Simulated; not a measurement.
## Geometry relaxation, with input and output: GaSi7O16 (part 3 of 3)

The same run, continued: GaSi7O16 (defect cell, 24 atoms in the cell); DFT PBE, scalar-relativistic, plane waves, PAW, spin-polarised; cutoff 420 eV, 2×2×2 k-mesh, Gaussian smearing of 0.02 eV, collinear spins. The structure derives from a Materials Project entry. It belongs to a series of runs on one base structure; here: Ga_Si, charge +0, atoms relaxed at the host's cell.

Geometry of the input (Å; fractional positions):
```
-5.0263  5.0263  0.0000
5.0263  5.0263  0.0000
0.0000  0.0000  -7.3717
Ga 0.5000  0.0000  0.5000
Si 1.0000  0.0000  0.0000
Si 1.0000  0.5000  0.5000
Si 0.5000  0.5000  0.0000
Si 0.7500  0.2500  0.2500
Si 0.2500  0.2500  0.7500
Si 0.2500  0.7500  0.2500
Si 0.7500  0.7500  0.7500
O  0.5788  0.1712  0.3750
O  0.0788  0.1712  0.8750
O  0.0788  0.6712  0.3750
O  0.5788  0.6712  0.8750
O  0.6712  0.4212  0.1250
O  0.1712  0.4212  0.6250
O  0.1712  0.9212  0.1250
O  0.6712  0.9212  0.6250
O  0.8288  0.0788  0.1250
O  0.3288  0.0788  0.6250
O  0.3288  0.5788  0.1250
O  0.8288  0.5788  0.6250
O  0.9212  0.3288  0.3750
O  0.4212  0.3288  0.8750
O  0.4212  0.8288  0.3750
O  0.9212  0.8288  0.8750
```

**Trajectory as extended XYZ (Å, eV, eV/Å), 8 frames, from step=1 to step=8**
```
24
Lattice="-5.0263 5.0263 0.0000 5.0263 5.0263 0.0000 0.0000 0.0000 -7.3717" Properties=species:S:1:pos:R:3:forces:R:3 step=1 energy=-17331.61956
Ga   -2.5131    2.5131   -3.6859    0.0000   0.0000   0.0000
Si   -5.0263    5.0263    0.0000    0.0000   0.0000   0.0447
Si   -2.5131    7.5394   -3.6859    0.0000   0.0000   0.0000
Si    0.0000    5.0263    0.0000    0.0000   0.0000  -0.0447
Si   -2.5131    5.0263   -1.8429    0.2089  -0.5889  -0.4366
Si    0.0000    2.5131   -5.5288   -0.5889  -0.2089   0.4366
Si    2.5131    5.0263   -1.8429   -0.2089   0.5889  -0.4366
Si    0.0000    7.5394   -5.5288    0.5889   0.2089   0.4366
O    -2.0483    3.7697   -2.7644    1.9536   6.1467   4.6539
O     0.4648    1.2566   -6.4503    0.1272  -0.1278  -0.1829
O     2.9780    3.7697   -2.7644    0.0197  -0.1837  -0.0212
O     0.4648    6.2829   -6.4503   -0.0878  -0.0595  -0.1160
O    -1.2566    5.4911   -0.9215    0.1278   0.1272   0.1829
O     1.2566    2.9780   -4.6073    0.1837   0.0197   0.0212
O     3.7697    5.4911   -0.9215    0.0595  -0.0878   0.1160
O     1.2566    8.0043   -4.6073   -6.1467   1.9536  -4.6539
O    -3.7697    4.5615   -0.9215   -0.0595   0.0878   0.1160
O    -1.2566    2.0483   -4.6073    6.1467  -1.9536  -4.6539
O     1.2566    4.5615   -0.9215   -0.1278  -0.1272   0.1829
O    -1.2566    7.0746   -4.6073   -0.1837  -0.0197   0.0212
O    -2.9780    6.2829   -2.7644   -0.0197   0.1837  -0.0212
O    -0.4648    3.7697   -6.4503    0.0878   0.0595  -0.1160
O     2.0483    6.2829   -2.7644   -1.9536  -6.1467   4.6539
O    -0.4648    8.7960   -6.4503   -0.1272   0.1278  -0.1829
24
Lattice="-5.0263 5.0263 0.0000 5.0263 5.0263 0.0000 0.0000 0.0000 -7.3717" Properties=species:S:1:pos:R:3:forces:R:3 step=2 energy=-17333.33153
Ga   -2.5131    2.5131   -3.6859    0.0000   0.0000   0.0000
Si   -5.0263    5.0263   -0.0124    0.0000   0.0000   0.0879
Si   -2.5131    7.5394   -3.6859    0.0000   0.0000   0.0000
Si    0.0000    5.0263    0.0124    0.0000   0.0000  -0.0879
Si   -2.5038    5.0603   -1.8169    0.0428  -0.3833  -0.2848
Si    0.0340    2.5038   -5.5548   -0.3833  -0.0428   0.2848
Si    2.5038    4.9923   -1.8169   -0.0428   0.3833  -0.2848
Si   -0.0340    7.5488   -5.5548    0.3833   0.0428   0.2848
O    -2.0125    3.8252   -2.7187    1.1240   2.5875   1.9906
O     0.4928    1.2508   -6.4770    0.2249  -0.0301  -0.1722
O     2.9796    3.7542   -2.7533    0.0869  -0.1346   0.0455
O     0.4579    6.2888   -6.4528   -0.0164  -0.0429  -0.0687
O    -1.2508    5.5191   -0.8948    0.0301   0.2249   0.1722
O     1.2721    2.9796   -4.6185    0.1346   0.0869  -0.0455
O     3.7638    5.4842   -0.9190    0.0429  -0.0164   0.0687
O     1.2011    8.0401   -4.6530   -2.5875   1.1240  -1.9906
O    -3.7638    4.5684   -0.9190   -0.0429   0.0164   0.0687
O    -1.2011    2.0125   -4.6530    2.5875  -1.1240  -1.9906
O     1.2508    4.5335   -0.8948   -0.0301  -0.2249   0.1722
O    -1.2721    7.0730   -4.6185   -0.1346  -0.0869  -0.0455
O    -2.9796    6.2984   -2.7533   -0.0869   0.1346   0.0455
O    -0.4579    3.7638   -6.4528    0.0164   0.0429  -0.0687
O     2.0125    6.2274   -2.7187   -1.1240  -2.5875   1.9906
O    -0.4928    8.8018   -6.4770   -0.2249   0.0301  -0.1722
24
Lattice="-5.0263 5.0263 0.0000 5.0263 5.0263 0.0000 0.0000 0.0000 -7.3717" Properties=species:S:1:pos:R:3:forces:R:3 step=3 energy=-17333.94842
Ga   -2.5131    2.5131   -3.6859    0.0000   0.0000   0.0000
Si   -5.0263    5.0263   -0.0338    0.0000   0.0000   0.0945
Si   -2.5131    7.5394   -3.6859    0.0000   0.0000   0.0000
Si    0.0000    5.0263    0.0338    0.0000   0.0000  -0.0945
Si   -2.4854    5.0829   -1.7963   -0.1442  -0.1683  -0.1525
Si    0.0566    2.4854   -5.5754   -0.1683   0.1442   0.1525
Si    2.4854    4.9697   -1.7963    0.1442   0.1683  -0.1525
Si   -0.0566    7.5672   -5.5754    0.1683  -0.1442   0.1525
O    -1.9519    3.8662   -2.6770    0.6319   0.3084   0.2545
O     0.5224    1.2451   -6.5097    0.2465   0.0672  -0.1382
O     2.9760    3.7450   -2.7435    0.1004  -0.0678   0.0864
O     0.4577    6.2972   -6.4475    0.0429  -0.0506  -0.0081
O    -1.2451    5.5487   -0.8620   -0.0672   0.2465   0.1382
O     1.2813    2.9760   -4.6282    0.0678   0.1004  -0.0864
O     3.7554    5.4840   -0.9242    0.0506   0.0429   0.0081
O     1.1601    8.1007   -4.6948   -0.3084   0.6319  -0.2545
O    -3.7554    4.5686   -0.9242   -0.0506  -0.0429   0.0081
O    -1.1601    1.9519   -4.6948    0.3084  -0.6319  -0.2545
O     1.2451    4.5039   -0.8620    0.0672  -0.2465   0.1382
O    -1.2813    7.0766   -4.6282   -0.0678  -0.1004  -0.0864
O    -2.9760    6.3076   -2.7435   -0.1004   0.0678   0.0864
O    -0.4577    3.7554   -6.4475   -0.0429   0.0506  -0.0081
O     1.9519    6.1864   -2.6770   -0.6319  -0.3084   0.2545
O    -0.5224    8.8075   -6.5097   -0.2465  -0.0672  -0.1382
24
Lattice="-5.0263 5.0263 0.0000 5.0263 5.0263 0.0000 0.0000 0.0000 -7.3717" Properties=species:S:1:pos:R:3:forces:R:3 step=4 energy=-17334.15415
Ga   -2.5131    2.5131   -3.6859    0.0000   0.0000   0.0000
Si   -5.0263    5.0263   -0.0868    0.0000   0.0000   0.1080
Si   -2.5131    7.5394   -3.6859    0.0000   0.0000   0.0000
Si    0.0000    5.0263    0.0868    0.0000   0.0000  -0.1080
Si   -2.4364    5.0337   -1.8178   -0.0372   0.3070   0.2599
Si    0.0074    2.4364   -5.5539    0.3070   0.0372  -0.2599
Si    2.4364    5.0189   -1.8178    0.0372  -0.3070   0.2599
Si   -0.0074    7.6162   -5.5539   -0.3070  -0.0372  -0.2599
O    -1.7828    3.8410   -2.6760    0.0121   0.0887   0.0593
O     0.5455    1.2529   -6.5598   -0.1900   0.0699   0.0273
O     2.9472    3.7698   -2.7462   -0.1496   0.0430  -0.0196
O     0.4958    6.3069   -6.4035   -0.0288  -0.0436   0.1392
O    -1.2529    5.5718   -0.8120   -0.0699  -0.1900  -0.0273
O     1.2565    2.9472   -4.6255   -0.0430  -0.1496   0.0196
O     3.7457    5.5221   -0.9682    0.0436  -0.0288  -0.1392
O     1.1853    8.2698   -4.6958   -0.0887   0.0121  -0.0593
O    -3.7457    4.5305   -0.9682   -0.0436   0.0288  -0.1392
O    -1.1853    1.7828   -4.6958    0.0887  -0.0121  -0.0593
O     1.2529    4.4808   -0.8120    0.0699   0.1900  -0.0273
O    -1.2565    7.1054   -4.6255    0.0430   0.1496   0.0196
O    -2.9472    6.2828   -2.7462    0.1496  -0.0430  -0.0196
O    -0.4958    3.7457   -6.4035    0.0288   0.0436   0.1392
O     1.7828    6.2116   -2.6760   -0.0121  -0.0887   0.0593
O    -0.5455    8.7997   -6.5598    0.1900  -0.0699   0.0273
24
Lattice="-5.0263 5.0263 0.0000 5.0263 5.0263 0.0000 0.0000 0.0000 -7.3717" Properties=species:S:1:pos:R:3:forces:R:3 step=5 energy=-17334.18335
Ga   -2.5131    2.5131   -3.6859    0.0000   0.0000   0.0000
Si   -5.0263    5.0263   -0.1105    0.0000   0.0000   0.1448
Si   -2.5131    7.5394   -3.6859    0.0000   0.0000   0.0000
Si    0.0000    5.0263    0.1105    0.0000   0.0000  -0.1448
Si   -2.4214    5.0249   -1.8056    0.0178   0.1686   0.2123
Si   -0.0014    2.4214   -5.5661    0.1686  -0.0178  -0.2123
Si    2.4214    5.0277   -1.8056   -0.0178  -0.1686   0.2123
Si    0.0014    7.6312   -5.5661   -0.1686   0.0178  -0.2123
O    -1.7750    3.8020   -2.6268    0.0518   0.0615  -0.1030
O     0.5300    1.2581   -6.5893   -0.0539   0.0493  -0.0077
O     2.8922    3.7859   -2.7533   -0.0704   0.0362  -0.0308
O     0.4950    6.2980   -6.3731   -0.0385  -0.0313   0.0764
O    -1.2581    5.5563   -0.7825   -0.0493  -0.0539   0.0077
O     1.2404    2.8922   -4.6184   -0.0362  -0.0704   0.0308
O     3.7546    5.5213   -0.9986    0.0313  -0.0385  -0.0764
O     1.2243    8.2776   -4.7449   -0.0615   0.0518   0.1030
O    -3.7546    4.5313   -0.9986   -0.0313   0.0385  -0.0764
O    -1.2243    1.7750   -4.7449    0.0615  -0.0518   0.1030
O     1.2581    4.4963   -0.7825    0.0493   0.0539   0.0077
O    -1.2404    7.1604   -4.6184    0.0362   0.0704   0.0308
O    -2.8922    6.2667   -2.7533    0.0704  -0.0362  -0.0308
O    -0.4950    3.7546   -6.3731    0.0385   0.0313   0.0764
O     1.7750    6.2506   -2.6268   -0.0518  -0.0615  -0.1030
O    -0.5300    8.7945   -6.5893    0.0539  -0.0493  -0.0077
24
Lattice="-5.0263 5.0263 0.0000 5.0263 5.0263 0.0000 0.0000 0.0000 -7.3717" Properties=species:S:1:pos:R:3:forces:R:3 step=6 energy=-17334.20494
Ga   -2.5131    2.5131   -3.6859    0.0000   0.0000   0.0000
Si   -5.0263    5.0263   -0.1347    0.0000   0.0000  -0.1528
Si   -2.5131    7.5394   -3.6859    0.0000   0.0000   0.0000
Si    0.0000    5.0263    0.1347    0.0000   0.0000   0.1528
Si   -2.4040    5.0242   -1.7975   -0.0233  -0.0409  -0.0463
Si   -0.0021    2.4040   -5.5743   -0.0409   0.0233   0.0463
Si    2.4040    5.0284   -1.7975    0.0233   0.0409  -0.0463
Si    0.0021    7.6486   -5.5743    0.0409  -0.0233   0.0463
O    -1.7540    3.8163   -2.6482   -0.0056   0.0364   0.0226
O     0.5153    1.2675   -6.6249    0.0113   0.0081   0.0048
O     2.8529    3.7885   -2.7519   -0.0397   0.0097  -0.0044
O     0.4925    6.2881   -6.3299   -0.0090  -0.0466  -0.1006
O    -1.2675    5.5416   -0.7468   -0.0081   0.0113  -0.0048
O     1.2378    2.8529   -4.6199   -0.0097  -0.0397   0.0044
O     3.7644    5.5188   -1.0418    0.0466  -0.0090   0.1006
O     1.2099    8.2986   -4.7236   -0.0364  -0.0056  -0.0226
O    -3.7644    4.5337   -1.0418   -0.0466   0.0090   0.1006
O    -1.2099    1.7540   -4.7236    0.0364   0.0056  -0.0226
O     1.2675    4.5110   -0.7468    0.0081  -0.0113  -0.0048
O    -1.2378    7.1997   -4.6199    0.0097   0.0397   0.0044
O    -2.8529    6.2641   -2.7519    0.0397  -0.0097  -0.0044
O    -0.4925    3.7644   -6.3299    0.0090   0.0466  -0.1006
O     1.7540    6.2362   -2.6482    0.0056  -0.0364   0.0226
O    -0.5153    8.7851   -6.6249   -0.0113  -0.0081   0.0048
24
Lattice="-5.0263 5.0263 0.0000 5.0263 5.0263 0.0000 0.0000 0.0000 -7.3717" Properties=species:S:1:pos:R:3:forces:R:3 step=7 energy=-17334.20731
Ga   -2.5131    2.5131   -3.6859    0.0000   0.0000   0.0000
Si   -5.0263    5.0263   -0.1394    0.0000   0.0000   0.0331
Si   -2.5131    7.5394   -3.6859    0.0000   0.0000   0.0000
Si    0.0000    5.0263    0.1394    0.0000   0.0000  -0.0331
Si   -2.4018    5.0198   -1.7962    0.0266   0.0100   0.0121
Si   -0.0065    2.4018   -5.5755    0.0100  -0.0266  -0.0121
Si    2.4018    5.0328   -1.7962   -0.0266  -0.0100   0.0121
Si    0.0065    7.6508   -5.5755   -0.0100   0.0266  -0.0121
O    -1.7511    3.8122   -2.6442   -0.0084  -0.0065  -0.0095
O     0.5141    1.2669   -6.6267   -0.0012   0.0137  -0.0003
O     2.8398    3.7926   -2.7537    0.0008   0.0000  -0.0037
O     0.4929    6.2919   -6.3366    0.0036  -0.0043   0.0124
O    -1.2669    5.5404   -0.7450   -0.0137  -0.0012   0.0003
O     1.2337    2.8398   -4.6181    0.0000   0.0008   0.0037
O     3.7607    5.5192   -1.0351    0.0043   0.0036  -0.0124
O     1.2141    8.3015   -4.7276    0.0065  -0.0084   0.0095
O    -3.7607    4.5333   -1.0351   -0.0043  -0.0036  -0.0124
O    -1.2141    1.7511   -4.7276   -0.0065   0.0084   0.0095
O     1.2669    4.5121   -0.7450    0.0137   0.0012   0.0003
O    -1.2337    7.2128   -4.6181    0.0000  -0.0008   0.0037
O    -2.8398    6.2600   -2.7537   -0.0008   0.0000  -0.0037
O    -0.4929    3.7607   -6.3366   -0.0036   0.0043   0.0124
O     1.7511    6.2404   -2.6442    0.0084   0.0065  -0.0095
O    -0.5141    8.7857   -6.6267    0.0012  -0.0137  -0.0003
24
Lattice="-5.0263 5.0263 0.0000 5.0263 5.0263 0.0000 0.0000 0.0000 -7.3717" Properties=species:S:1:pos:R:3:forces:R:3 step=8 energy=-17334.20750
Ga   -2.5131    2.5131   -3.6859    0.0000   0.0000   0.0000
Si   -5.0263    5.0263   -0.1405    0.0000   0.0000  -0.0001
Si   -2.5131    7.5394   -3.6859    0.0000   0.0000   0.0000
Si    0.0000    5.0263    0.1405    0.0000   0.0000   0.0001
Si   -2.4002    5.0195   -1.7957   -0.0002  -0.0021   0.0036
Si   -0.0068    2.4002   -5.5761   -0.0021   0.0002  -0.0036
Si    2.4002    5.0331   -1.7957    0.0002   0.0021   0.0036
Si    0.0068    7.6524   -5.5761    0.0021  -0.0002  -0.0036
O    -1.7507    3.8113   -2.6438   -0.0017  -0.0012  -0.0017
O     0.5136    1.2680   -6.6294    0.0024  -0.0001  -0.0018
O     2.8368    3.7932   -2.7540   -0.0021   0.0004  -0.0020
O     0.4928    6.2909   -6.3335   -0.0006   0.0000  -0.0003
O    -1.2680    5.5399   -0.7423    0.0001   0.0024   0.0018
O     1.2331    2.8368   -4.6177   -0.0004  -0.0021   0.0020
O     3.7617    5.5191   -1.0383    0.0000  -0.0006   0.0003
O     1.2150    8.3019   -4.7279    0.0012  -0.0017   0.0017
O    -3.7617    4.5335   -1.0383    0.0000   0.0006   0.0003
O    -1.2150    1.7507   -4.7279   -0.0012   0.0017   0.0017
O     1.2680    4.5127   -0.7423   -0.0001  -0.0024   0.0018
O    -1.2331    7.2158   -4.6177    0.0004   0.0021   0.0020
O    -2.8368    6.2594   -2.7540    0.0021  -0.0004  -0.0020
O    -0.4928    3.7617   -6.3335    0.0006   0.0000  -0.0003
O     1.7507    6.2413   -2.6438    0.0017   0.0012  -0.0017
O    -0.5136    8.7846   -6.6294   -0.0024   0.0001  -0.0018
```

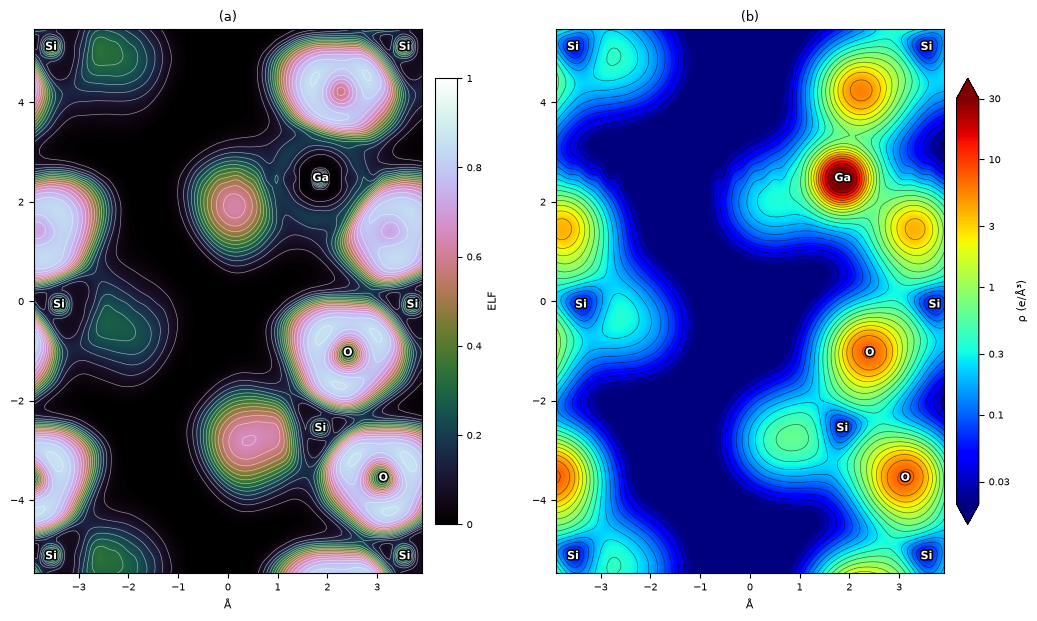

Figure 1. (a) electron localisation function; (b) valence pseudo-density on the (011) plane of the calculation cell. The section cuts through Ga, Si and O sites. The density dies away to nearly zero in the voids. Core electrons are frozen (PAW), so the fields are smoothed inside the atomic spheres.

Run time: the PBE relaxation behind this (24 atoms in its input) took 22 s on 8 threads of Arm Neoverse V2, with a peak memory of 0.72 GiB. The command was `dft run input.yaml --threads 8 --pin off --max-ram 16384MiB --backend cpu --events-out ev --progress --plain --runs-dir out`. The machine was shared, so the time is rough. The program was a development build.
